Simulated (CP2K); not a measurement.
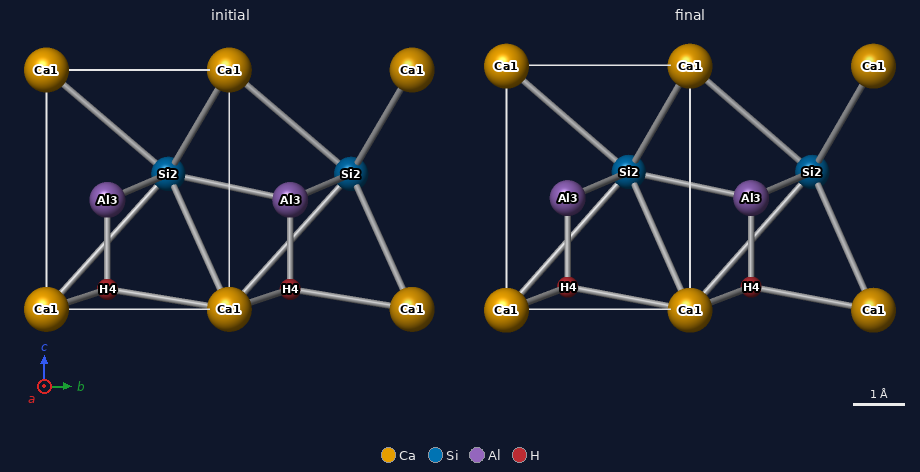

The structure of solid CaAlSiH (set up in P3m1) before (left) and after (right) a relaxation, at one scale.

The picture is a ball-and-stick view of the cell of the calculation, repeated 1 × 2 × 1 with one cell outlined, seen along the a axis.

The run lets cell and atoms move.

Method: Kohn-Sham DFT of a periodic cell, RPBE, GTH-PBE with UZH-TZVP basis (CP2K 2026.2).

Input file:
```
&GLOBAL
  PROJECT caalsih_vcrelax
  RUN_TYPE CELL_OPT
  PRINT_LEVEL LOW
&END GLOBAL
&FORCE_EVAL
  METHOD QS
  STRESS_TENSOR ANALYTICAL
  &DFT
    BASIS_SET_FILE_NAME BASIS_MOLOPT_UZH
    POTENTIAL_FILE_NAME POTENTIAL_UZH
    &MGRID
      CUTOFF 550
      REL_CUTOFF 60
      NGRIDS 4
    &END MGRID
    &QS
      METHOD GPW
      EPS_DEFAULT 1.0E-10
      EXTRAPOLATION USE_PREV_P
    &END QS
    &KPOINTS
      SCHEME MONKHORST-PACK 6 6 5
      GAMMA_CENTERED T
    &END KPOINTS
    &SCF
      SCF_GUESS ATOMIC
      EPS_SCF 1.0E-6
      MAX_SCF 100
      ADDED_MOS 14
      CHOLESKY OFF
      EPS_EIGVAL 1.0E-7
      &DIAGONALIZATION ON
        ALGORITHM STANDARD
      &END DIAGONALIZATION
      &MIXING ON
        METHOD BROYDEN_MIXING
        ALPHA 0.4
        BETA 1.5
        NBUFFER 8
      &END MIXING
      &SMEAR ON
        METHOD FERMI_DIRAC
        ELECTRONIC_TEMPERATURE [K] 580.226
      &END SMEAR
    &END SCF
    &XC
      &XC_FUNCTIONAL
        &GGA_X_RPBE
        &END GGA_X_RPBE
        &GGA_C_PBE
        &END GGA_C_PBE
      &END XC_FUNCTIONAL
    &END XC
    &PRINT
      &KPOINTS ON
      &END KPOINTS
      &MULLIKEN ON
        &EACH
          CELL_OPT 0
        &END EACH
        ADD_LAST NUMERIC
      &END MULLIKEN
      &MO ON
        ENERGIES T
        OCCUPATION_NUMBERS T
        &EACH
          QS_SCF 0
          CELL_OPT 0
        &END EACH
        ADD_LAST NUMERIC
      &END MO
    &END PRINT
  &END DFT
  &SUBSYS
    &CELL
      A 4.1432802295 0.0000000000 0.0000000000
      B -2.0716401147 3.5881859337 0.0000000000
      C 0.0000000000 0.0000000000 4.6982260000
      PERIODIC XYZ
    &END CELL
    &COORD
      SCALED
      Ca  0.0000000000 0.0000000000 0.9999210000
      Si  0.3333333333 0.6666666667 0.5658920000
      Al  0.6666666667 0.3333333333 0.4571120000
      H   0.6666666667 0.3333333333 0.0837750000
    &END COORD
    &KIND Ca
      BASIS_SET TZVP-MOLOPT-PBE-GTH-q10
      POTENTIAL GTH-PBE-q10
    &END KIND
    &KIND Si
      BASIS_SET TZVP-MOLOPT-PBE-GTH-q4
      POTENTIAL GTH-PBE-q4
    &END KIND
    &KIND Al
      BASIS_SET TZVP-MOLOPT-PBE-GTH-q3
      POTENTIAL GTH-PBE-q3
    &END KIND
    &KIND H
      BASIS_SET TZVP-MOLOPT-PBE-GTH-q1
      POTENTIAL GTH-PBE-q1
    &END KIND
    &PRINT
      &ATOMIC_COORDINATES ON
      &END ATOMIC_COORDINATES
      &CELL ON
      &END CELL
      &SYMMETRY ON
      &END SYMMETRY
    &END PRINT
  &END SUBSYS
  &PRINT
    &FORCES ON
    &END FORCES
    &STRESS_TENSOR ON
    &END STRESS_TENSOR
  &END PRINT
&END FORCE_EVAL
&MOTION
  &CELL_OPT
    OPTIMIZER BFGS
    MAX_ITER 40
    MAX_FORCE [eV*angstrom^-1] 0.05
    RMS_FORCE [eV*angstrom^-1] 0.05
    MAX_DR 1.0E-2
    RMS_DR 1.0E-2
    EXTERNAL_PRESSURE [bar] 0.0
    PRESSURE_TOLERANCE [bar] 500
    KEEP_SPACE_GROUP T
  &END CELL_OPT
  &PRINT
    &TRAJECTORY ON
    &END TRAJECTORY
    &CELL ON
    &END CELL
    &FORCES ON
    &END FORCES
    &STRESS ON
    &END STRESS
    &RESTART OFF
    &END RESTART
    &RESTART_HISTORY OFF
    &END RESTART_HISTORY
  &END PRINT
&END MOTION
```

Command:
```bash
OMP_NUM_THREADS=1 cp2k.psmp -i caalsih_vcrelax.inp -o caalsih_vcrelax.out
```

Question: Describe what moved and what it gained.

Answer: Over 15 geometry steps the energy falls by 2.0 meV per atom. Largest force component: 0.071 eV/Å at the start, 0.021 eV/Å at the end. H4 moves most relative to the cell: 0.037 Å along +c. Largest moves by element: H 0.037 Å, Ca 0.017 Å, Si 0.014 Å, Al 0.006 Å. The volume changes by +2.6 %, with a = b 4.143 → 4.155 Å (+0.3 %), c 4.698 → 4.790 Å (+2.0 %). Near-neighbour distances that change, for instance: Ca1–Si2 3.577 → 3.622 Å, Ca1–Si2 (another image) 3.143 → 3.174 Å, Ca1–H4 2.424 → 2.441 Å, Si2–Al3 2.446 → 2.455 Å. Within 0.06 Å the space group is P3m1 at the start and P3m1 at the end; at a tighter tolerance small leftover displacements or strains of the cell lower it.

Cost: the RPBE cell relaxation behind this (4 atoms in its input) needed 8.7 min on one thread of Arm Neoverse V1. The host was shared, so the time is rough.
